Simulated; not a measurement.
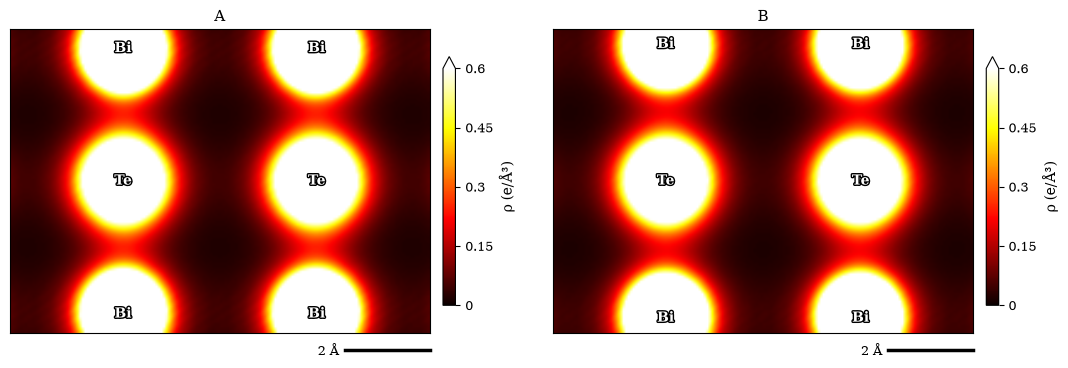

BiTe. The valence charge density (pseudo) of two cells that differ in size and shape, on the (101̄) plane of each (indices in the axes of the calculation cell), at one length scale and on one colour scale: B has 34.4 Å³ an atom and A 32.8.

Space group I4/mmm; computed without spin polarisation.

These are results of DFT PBE, scalar-relativistic, plane waves, PAW, not measurements.

### What changes from the larger cell to the smaller?

From the larger cell to the smaller, the shortest Bi–Te contact goes from 3.23 to 3.14 Å, and the density at its midpoint from 0.21 to 0.25 e/Å³; the pressure goes from 0.1 to 2.8 GPa.

Of two timed runs behind this (PBE single point), the shorter took 6.2 s of wall time and the longer 6.3 s, on one thread of AMD EPYC 9R45 (Zen 5). Shared hosts; development build.
